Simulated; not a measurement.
Consider Nb.

Space group P-1; the calculation finds a residual pressure of about −9 GPa at this fixed cell. This isn't the usual form at ambient conditions. The cell comes from a database of computed structures, not from a measurement.

```cif
data_structure
_symmetry_space_group_name_H-M 'P 1'
_symmetry_Int_Tables_number 1
_cell_length_a 2.7811
_cell_length_b 4.6720
_cell_length_c 9.9531
_cell_angle_alpha 78.861
_cell_angle_beta 85.624
_cell_angle_gamma 88.026
_cell_volume 126.49
loop_
_atom_site_label
_atom_site_type_symbol
_atom_site_fract_x
_atom_site_fract_y
_atom_site_fract_z
_atom_site_occupancy
Nb1 Nb 0.64750 0.21778 0.57125 1
Nb2 Nb 0.35250 0.78222 0.42875 1
Nb3 Nb 0.93924 0.65044 0.71360 1
Nb4 Nb 0.06076 0.34956 0.28640 1
Nb5 Nb 0.22321 0.07763 0.85667 1
Nb6 Nb 0.77679 0.92237 0.14333 1
Nb7 Nb 0.50000 0.50000 0.00000 1
```

Method: DFT LDA, scalar-relativistic, plane waves, PAW.

Q: Which states lie at the band edges, or at the Fermi level if it is a metal?

A: The calculation finds no gap at the Fermi level. The states at the Fermi level: Nb 4d (90 %) and Nb 5s (10 %) by Löwdin projection on a minimal orbital set.

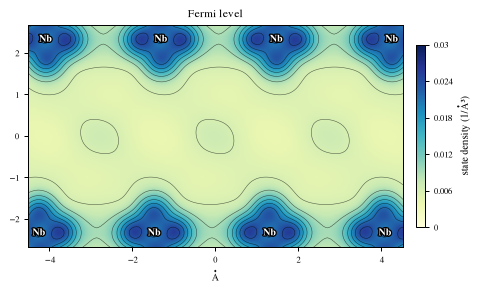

Computed densities of these states (window −0.25 to +0.25 eV about the Fermi level) on the (001) plane of the conventional cell.

The plotted fields are those of the smooth pseudo-waves, so they aren't physical inside the PAW spheres.

Cost of the run: 120 s on 2 threads of Arm Neoverse N1 (shared host), peak memory 1.4 GiB.
